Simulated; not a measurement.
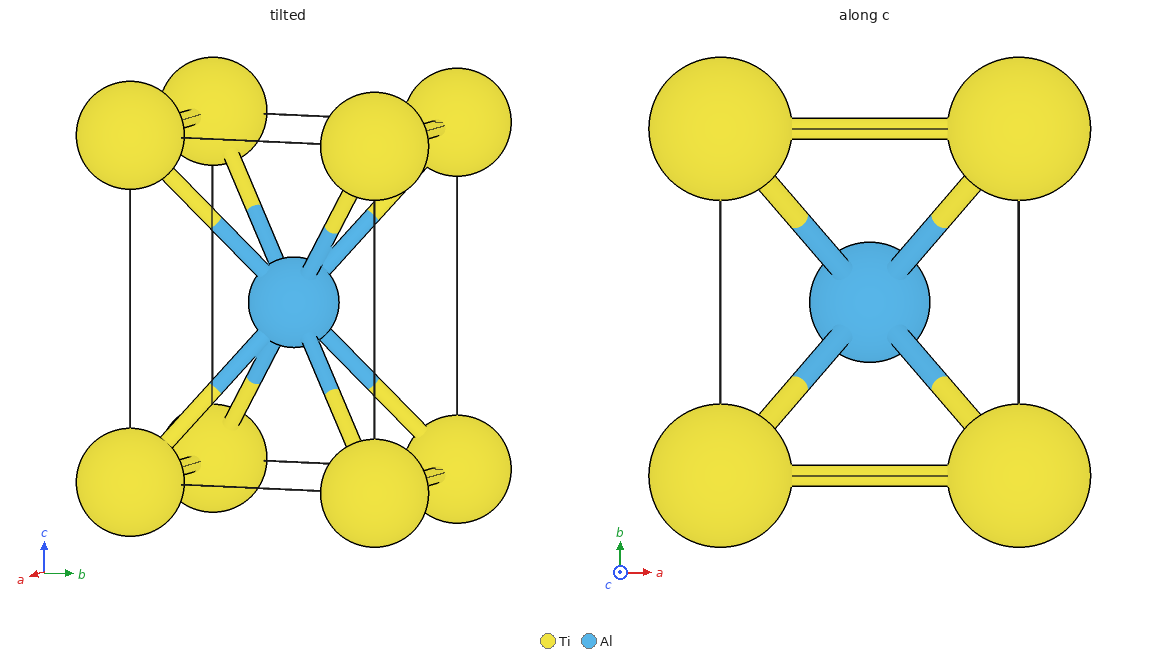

The crystal in a ball-and-stick representation, seen slightly off an axis and along the c axis. The frame is the conventional unit cell; atoms at its boundary are shown with their periodic copies.

Summary of the structure:

- It has the composition TiAl.
- The space group is Pmmm (No. 47); the lattice is primitive orthorhombic.
- One cell contains 1 Ti, 1 Al, 2 atoms in all.
- The neighbours of Ti are eight Al and two Ti. Al bonds to eight Ti and two Al. Not all metal-metal contacts are counted.
- The bonds build a three-dimensional framework.

Provenance: a structure as deposited in the Crystallography Open Database. The cell was then strained or its atoms displaced on purpose. A calculation with the program used it as input.

The PBE single point behind this (2 atoms in its input) needed 7.1 s on one thread (processor not recorded). The program was a development build.
